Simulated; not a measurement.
MoS2: several calculations on one system

**1. Relaxation**

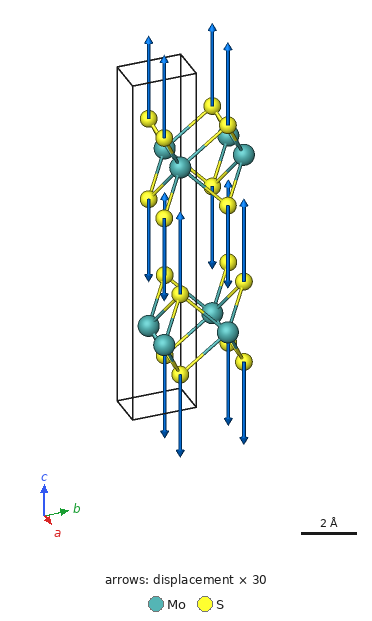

A relaxation of solid MoS₂ (set up in P6_3/mmc). The starting structure is drawn; blue arrows show the displacements (the part carried along by the change of the cell is left out), magnified 30 times.

A ball-and-stick model of the cell of the calculation, repeated 2 × 2 × 1 with one cell outlined, seen slightly off an axis.

Case: relaxed at 4 GPa.

All numbers below come from an electronic-structure code, DFT PBE, scalar-relativistic, plane waves, PAW. (plane-wave cutoff 420 eV; k-point mesh 12 × 12 × 2; occupations gaussian; smearing width 0.02 eV; target pressure 4 GPa; no spin polarisation; cell and atoms relaxed; force threshold 0.008 eV/Å; at most 50 steps)

> Atoms of which element are displaced furthest, and by how much?

Sulfur: up to 0.11 Å, against 0.00 Å for molybdenum.

> What happened in the run?

After 3 accepted moves (4 points after the start) the energy has fallen by 44.6 meV per atom. With the target pressure of 4 GPa, the enthalpy E + pV changes by −46.3 meV per atom. The largest force component goes from 1.4 to 0.0019 eV/Å. The pressure goes from 14.35 to 3.94 GPa. The SCF was repeated once at an unchanged geometry on a basis and grid sized afresh for the cell, which shifted the energy by less than 0.05 meV per atom at most. The largest moves relative to the cell, 0.11 Å, are those of S atoms. Mo stays in place. The volume changes by −0.4 %, with a = b 3.092 → 3.151 Å (+1.9 %), c 12.649 → 12.134 Å (−4.1 %). Some distances before and after: Mo–S 2.346 → 2.400 Å. The space group stays P6_3/mmc (No. 194). Cost: 21 s on 1 thread of Intel(R) Xeon(R) 6975P-C (Granite Rapids), with other jobs on the host, peak memory 0.48 GiB.

Limits of the set-up: without a dispersion correction the spacing of layers or molecules that only dispersion holds together is unreliable.

**2. Relaxation**

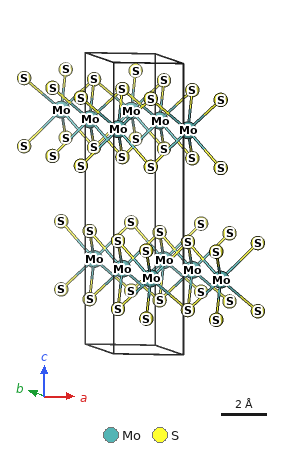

This is the input geometry for a relaxation of crystalline MoS₂ (set up in P6_3/mmc). The picture is a ball-and-stick view of the cell of the calculation, repeated 2 × 3 × 1 with one cell outlined, seen slightly off an axis.

These are results of DFT PBE, scalar-relativistic, plane waves, PAW, not measurements.

The input:
```yaml
crystal:
  lattice:
    - [3.1922379121, 0.0, 0.0]
    - [-1.5961189561, 2.7645591268, 0.0]
    - [0.0, 0.0, 13.378294]
  atoms:
    - { symbol: Mo, position: [0.66666667, 0.33333333, 0.25] }
    - { symbol: Mo, position: [0.33333333, 0.66666667, 0.75] }
    - { symbol: S, position: [0.66666667, 0.33333333, 0.633082] }
    - { symbol: S, position: [0.33333333, 0.66666667, 0.366918] }
    - { symbol: S, position: [0.66666667, 0.33333333, 0.866918] }
    - { symbol: S, position: [0.33333333, 0.66666667, 0.133082] }
basis:
  ecutwfc: 420
kpoints:
  mp_grid: { grid: [12, 12, 2] }
hamiltonian:
  xc: pbe
scf:
  occupations: { method: gaussian, width: 0.02 }
output:
  forces: true
  stress: true
  eigenvalues: true
relax:
  adjacent_minimum: "off"
  f_tol: 0.005
  max_steps: 80
  cell: { stress_tol: 0.05 }
```

Run as
```bash
dft run input.yaml --threads 1 --pin off --max-ram 2560MiB --backend cpu --events-out ev --progress --plain --runs-dir out
```

Q: What does the optimiser find from here?

A: The largest moves relative to the cell, 0.17 Å, are those of S3, S4, S5 and S6. S3 goes along +c. Mo stays in place. The drawn cell changes as follows: a = b 3.192 → 3.185 Å (−0.2 %), c 13.378 → 14.808 Å (+10.7 %); the volume changes by +10.2 %. Some distances before and after: Mo1–S4 2.417 → 2.413 Å. The space group stays P6_3/mmc (No. 194). The energy falls by 2.5 meV per atom in 8 accepted moves (10 points after the start). Largest force component: 0.093 eV/Å at the start, 0.0015 eV/Å at the end. The pressure goes from −0.54 to 0.00 GPa. At 2 points the geometry stayed and the basis and grid were re-selected for the new cell (energy shift of 0.3 meV per atom at most each time).

History of the run:

```tsv
step	E − E(0), meV/atom	largest force component, eV/Å	pressure, GPa	volume, Å³/atom	note
0	0.00	0.0926	-0.54	19.678	
1	-0.97	0.0235	0.37	19.864	
2	-1.53	0.0986	0.49	20.326	
3	-2.03	0.0361	0.41	20.786	
4	-2.16	0.0110	0.06	21.078	
5	-2.17	0.0035	0.01	21.204	
6	-2.42	0.0035	0.02	21.204	same geometry, new basis
7	-2.45	0.0089	0.04	21.438	
8	-2.44	0.0015	-0.01	21.631	
9	-2.44	0.0016	0.01	21.683	
10	-2.49	0.0015	0.00	21.683	same geometry, new basis
```

The end point in the same view:

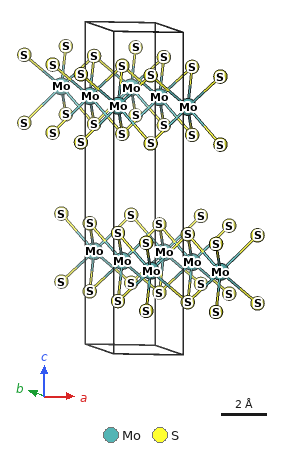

Limits of the set-up: without a dispersion correction the spacing of layers or molecules that only dispersion holds together is unreliable.

**3. A change**

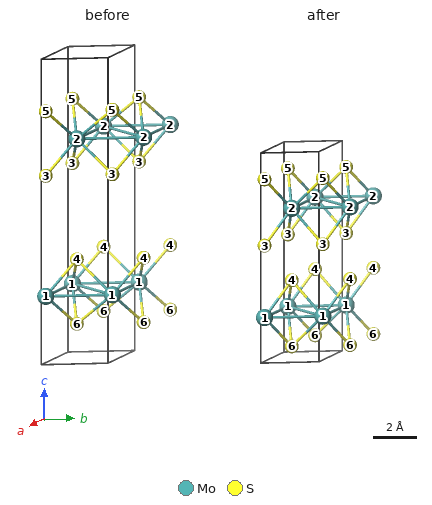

Left: a crystal of MoS₂ (set up in P6_3/mmc). Right: the same structure after one change, at the same scale. The picture is a ball-and-stick view of the cell of the calculation, repeated 2 × 2 × 1 with one cell outlined, seen slightly off an axis.

Method: DFT PBE, scalar-relativistic, plane waves, PAW. (plane-wave cutoff 420 eV; occupations gaussian; no spin polarisation) The k-mesh is chosen for each cell (12×12×2, 12×12×4). Smearing widths differ between the runs.

The crystal is put under a hydrostatic pressure of 90 GPa. Cell and atoms are relaxed at that pressure.

Question: What does the change do?

Answer: The drawn cell changes as follows: a = b 3.185 → 2.783 Å (−12.6 %), c 14.808 → 10.185 Å (−31.2 %); the volume changes by −47.5 %. The largest moves relative to the cell, 0.53 Å, are those of S3, S4, S5 and S6. S4 goes along +c. Mo stays in place. Among the bonded contacts that change: Mo–Mo 3.185 → 2.783 Å, Mo–S 2.413 → 2.270 Å. The space group stays P6_3/mmc (No. 194). The energy rises by 1244 meV per atom. (The two runs use different k-meshes.) The pressure goes from 0.0 to 90.0 GPa.

Limits of the set-up: without a dispersion correction the spacing of layers or molecules that only dispersion holds together is unreliable.
